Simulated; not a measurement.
## Single-point calculation, with input and output: GaSb (part 2 of 2)

Continued. System: GaSb (slab, 16 atoms in the cell). Method: DFT PBE, scalar-relativistic, plane waves, PAW, no spin polarisation; cutoff 420 eV, 3×3×1 k-mesh, Gaussian smearing of 0.1 eV. The structure derives from an entry of the Crystallography Open Database. It belongs to a series of runs on one base structure; here: the slab at its places in the relaxed adsorbed structure.

Geometry of the input (Å; fractional positions):
```
8.7877  0.0000  0.0000
-4.3938  7.6104  0.0000
0.0000  0.0000  24.1570
Sb 0.5000  0.0000  0.3312
Sb 0.5000  0.5000  0.3312
Sb 0.0000  0.0000  0.3312
Sb 0.0000  0.5000  0.3312
Ga 0.1667  0.8333  0.3683
Ga 0.1667  0.3333  0.3683
Ga 0.6667  0.8333  0.3683
Ga 0.6667  0.3333  0.3683
Sb 0.6670  0.8333  0.4870
Sb 0.6668  0.3335  0.4871
Sb 0.1666  0.8336  0.4871
Sb 0.1670  0.3334  0.4871
Ga 0.3336  0.6669  0.5151
Ga 0.3336  0.1669  0.5157
Ga 0.8334  0.6667  0.5157
Ga 0.8336  0.1666  0.5151
```

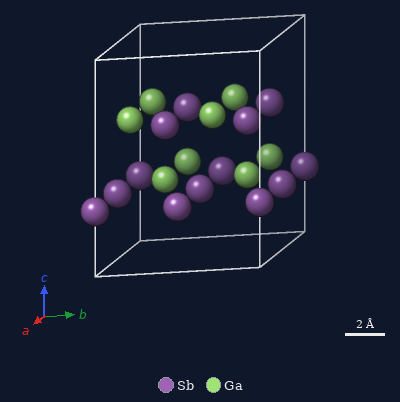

Fig. 1: The input geometry (spheres-only view of the cell of the calculation, with the vacuum cut short, seen slightly off an axis).

**Log, continued**
```
--- Forces (eV/Å), atoms counted from 1 ---
  atom   1  Sb     0.00076171    -0.00002261     0.20671329
  atom   2  Sb    -0.00007883     0.00041906     0.20203291
  atom   3  Sb    -0.00009820     0.00053357     0.20181846
  atom   4  Sb     0.00078480    -0.00006157     0.20606007
  atom   5  Ga    -0.00331048     0.00119393    -0.20450571
  atom   6  Ga     0.00252085    -0.00177905    -0.20643554
  atom   7  Ga     0.00310066    -0.00180232    -0.20897955
  atom   8  Ga    -0.00282273     0.00207009    -0.20442732
  atom   9  Sb     0.00063689    -0.00277925    -0.00194792
  atom  10  Sb    -0.00266325     0.00010149    -0.00050194
  atom  11  Sb    -0.00092307     0.00175538     0.00094684
  atom  12  Sb     0.00277944     0.00038190    -0.00216848
  atom  13  Ga    -0.00945376     0.00165843     0.00670664
  atom  14  Ga     0.00639950    -0.00564571    -0.00212415
  atom  15  Ga     0.00980396    -0.00368504    -0.00126378
  atom  16  Ga    -0.00743724     0.00766179     0.00799058
  max |Σ_I F_I| component: 8.56e-5 eV/Å
--- Band table (eV; the first three rows and the last of 5) ---
  k-point 0: bands = ["-30.0680", "-30.0678", "-30.0667", "-30.0660", "-30.0652", "-30.0629", "-30.0622", "-30.0617", "-30.0570", "-30.0548", "-30.0538", "-30.0532", "-30.0432", "-30.0427", "-30.0416", "-30.0415", "-30.0407", "-30.0404", "-30.0402", "-30.0396", "-29.0644", "-29.0641", "-29.0631", "-29.0628", "-29.0614", "-29.0593", "-29.0585", "-29.0580", "-29.0349", "-29.0348", "-29.0341", "-29.0338", "-29.0320", "-29.0314", "-29.0311", "-29.0308", "-29.0305", "-29.0304", "-29.0278", "-29.0270", "-16.4141", "-16.3977", "-16.3955", "-16.3944", "-16.3782", "-16.3782", "-16.3779", "-16.3649", "-16.3636", "-16.3619", "-16.3615", "-16.3600", "-16.3165", "-16.3157", "-16.3140", "-16.3063", "-16.3054", "-16.2898", "-16.2884", "-16.2875", "-15.4917", "-15.4780", "-15.4780", "-15.4776", "-15.4596", "-15.4594", "-15.4593", "-15.4428", "-15.4427", "-15.4426", "-15.4413", "-15.4413", "-15.3944", "-15.3942", "-15.3941", "-15.3866", "-15.3866", "-15.3732", "-15.3730", "-15.3730", "-11.9732", "-10.6524", "-10.6338", "-10.6312", "-10.6291", "-9.3550", "-9.3538", "-9.3527", "-7.6449", "-7.6416", "-7.6386", "-6.6546", "-6.6545", "-6.6539", "-5.5355", "-3.3940", "-3.3919", "-3.3900", "-3.2415", "-3.2398", "-3.2393", "-2.9646", "-2.1125", "-2.1121", "-2.0824", "-2.0821", "-2.0818", "-1.9653", "-1.9604", "-1.9568", "-1.0580", "-0.8498", "-0.8497", "-0.3923", "-0.3847", "-0.3779", "-0.0212", "0.1845", "0.1935", "0.2023", "0.7755", "0.7781", "0.7815", "0.9059", "1.8565", "1.8567", "1.8579", "2.1566", "2.1572", "2.6347", "3.0623", "3.0626", "3.4230", "3.6818", "4.0934"]
  k-point 1: bands = ["-30.0675", "-30.0673", "-30.0663", "-30.0660", "-30.0644", "-30.0634", "-30.0629", "-30.0625", "-30.0566", "-30.0551", "-30.0539", "-30.0535", "-30.0431", "-30.0426", "-30.0417", "-30.0414", "-30.0407", "-30.0403", "-30.0403", "-30.0398", "-29.0638", "-29.0637", "-29.0631", "-29.0627", "-29.0606", "-29.0596", "-29.0591", "-29.0588", "-29.0348", "-29.0347", "-29.0341", "-29.0340", "-29.0317", "-29.0312", "-29.0310", "-29.0309", "-29.0307", "-29.0307", "-29.0277", "-29.0273", "-16.4099", "-16.4014", "-16.3940", "-16.3938", "-16.3784", "-16.3784", "-16.3738", "-16.3672", "-16.3641", "-16.3632", "-16.3617", "-16.3612", "-16.3156", "-16.3153", "-16.3123", "-16.3082", "-16.3015", "-16.2933", "-16.2891", "-16.2889", "-15.4886", "-15.4819", "-15.4773", "-15.4771", "-15.4589", "-15.4589", "-15.4543", "-15.4455", "-15.4439", "-15.4438", "-15.4423", "-15.4416", "-15.3930", "-15.3929", "-15.3923", "-15.3885", "-15.3833", "-15.3765", "-15.3745", "-15.3744", "-11.7404", "-11.1198", "-10.6627", "-10.6618", "-10.4203", "-9.8079", "-9.3686", "-9.3684", "-7.4854", "-7.4850", "-6.8249", "-6.4545", "-6.4541", "-5.7678", "-5.6827", "-4.2114", "-4.1390", "-4.1386", "-3.5494", "-3.2125", "-3.2115", "-3.1480", "-3.0296", "-2.9174", "-2.9170", "-2.5360", "-1.8444", "-1.8396", "-1.7221", "-1.4054", "-1.4048", "-1.2508", "-0.4893", "-0.4871", "-0.4515", "0.0724", "0.3344", "0.5316", "1.2992", "1.3656", "1.3661", "1.4567", "1.6253", "1.6259", "2.2936", "2.3149", "2.7246", "2.7251", "2.8385", "2.9215", "3.1474", "3.3680", "3.3685", "3.3969", "3.7029"]
  k-point 2: bands = ["-30.0675", "-30.0673", "-30.0662", "-30.0659", "-30.0644", "-30.0635", "-30.0628", "-30.0625", "-30.0566", "-30.0550", "-30.0540", "-30.0534", "-30.0431", "-30.0426", "-30.0417", "-30.0414", "-30.0408", "-30.0404", "-30.0402", "-30.0398", "-29.0638", "-29.0637", "-29.0631", "-29.0627", "-29.0606", "-29.0596", "-29.0591", "-29.0588", "-29.0348", "-29.0347", "-29.0341", "-29.0340", "-29.0317", "-29.0312", "-29.0310", "-29.0309", "-29.0308", "-29.0307", "-29.0277", "-29.0273", "-16.4099", "-16.4014", "-16.3940", "-16.3938", "-16.3784", "-16.3783", "-16.3738", "-16.3672", "-16.3641", "-16.3632", "-16.3617", "-16.3612", "-16.3156", "-16.3153", "-16.3123", "-16.3082", "-16.3015", "-16.2933", "-16.2891", "-16.2889", "-15.4886", "-15.4819", "-15.4773", "-15.4771", "-15.4589", "-15.4588", "-15.4543", "-15.4455", "-15.4439", "-15.4437", "-15.4423", "-15.4416", "-15.3930", "-15.3929", "-15.3923", "-15.3885", "-15.3833", "-15.3765", "-15.3745", "-15.3744", "-11.7404", "-11.1197", "-10.6630", "-10.6616", "-10.4203", "-9.8079", "-9.3686", "-9.3684", "-7.4856", "-7.4844", "-6.8253", "-6.4546", "-6.4542", "-5.7677", "-5.6829", "-4.2112", "-4.1392", "-4.1384", "-3.5491", "-3.2130", "-3.2117", "-3.1479", "-3.0299", "-2.9174", "-2.9172", "-2.5358", "-1.8444", "-1.8394", "-1.7223", "-1.4050", "-1.4043", "-1.2508", "-0.4890", "-0.4864", "-0.4518", "0.0722", "0.3343", "0.5318", "1.2990", "1.3642", "1.3651", "1.4562", "1.6252", "1.6261", "2.2941", "2.3169", "2.7246", "2.7247", "2.8382", "2.9210", "3.1477", "3.3683", "3.3689", "3.3965", "3.7028"]
  k-point 4: bands = ["-30.0678", "-30.0673", "-30.0657", "-30.0653", "-30.0652", "-30.0637", "-30.0628", "-30.0622", "-30.0566", "-30.0549", "-30.0543", "-30.0533", "-30.0432", "-30.0426", "-30.0415", "-30.0413", "-30.0409", "-30.0406", "-30.0403", "-30.0397", "-29.0643", "-29.0637", "-29.0625", "-29.0621", "-29.0614", "-29.0600", "-29.0591", "-29.0584", "-29.0349", "-29.0347", "-29.0340", "-29.0338", "-29.0318", "-29.0314", "-29.0312", "-29.0308", "-29.0306", "-29.0305", "-29.0281", "-29.0271", "-16.4102", "-16.4000", "-16.3963", "-16.3927", "-16.3785", "-16.3779", "-16.3741", "-16.3654", "-16.3648", "-16.3646", "-16.3625", "-16.3600", "-16.3162", "-16.3138", "-16.3136", "-16.3071", "-16.3024", "-16.2925", "-16.2904", "-16.2881", "-15.4886", "-15.4819", "-15.4773", "-15.4770", "-15.4590", "-15.4588", "-15.4543", "-15.4455", "-15.4439", "-15.4437", "-15.4424", "-15.4415", "-15.3931", "-15.3928", "-15.3923", "-15.3885", "-15.3833", "-15.3765", "-15.3745", "-15.3743", "-11.7404", "-11.1198", "-10.6644", "-10.6602", "-10.4203", "-9.8079", "-9.3697", "-9.3674", "-7.4878", "-7.4827", "-6.8249", "-6.4548", "-6.4538", "-5.7678", "-5.6827", "-4.2114", "-4.1412", "-4.1365", "-3.5494", "-3.2125", "-3.2113", "-3.1482", "-3.0296", "-2.9175", "-2.9170", "-2.5360", "-1.8444", "-1.8397", "-1.7219", "-1.4080", "-1.4022", "-1.2508", "-0.4964", "-0.4782", "-0.4531", "0.0722", "0.3344", "0.5317", "1.2993", "1.3618", "1.3696", "1.4568", "1.6169", "1.6342", "2.2911", "2.3175", "2.7241", "2.7257", "2.8385", "2.9214", "3.1474", "3.3649", "3.3715", "3.3969", "3.7029"]
```

**Summary**

```csv
quantity,value
outcome,converged
electrons treated,224
free energy,−82137.7234 eV
"work function, top face",3.53 eV
"work function, bottom face",4.96 eV
Fermi energy,−0.852 eV
gap on the k-point mesh,none (metallic)
work function (upper face),3.53 eV
largest force (length of the vector),0.209 eV/Å
hardware,"4 threads of Arm Neoverse V1, 24 GiB of memory available, shared host"
wall time,43 s (CPU time 2.7 min)
peak memory,3.8 GiB
```
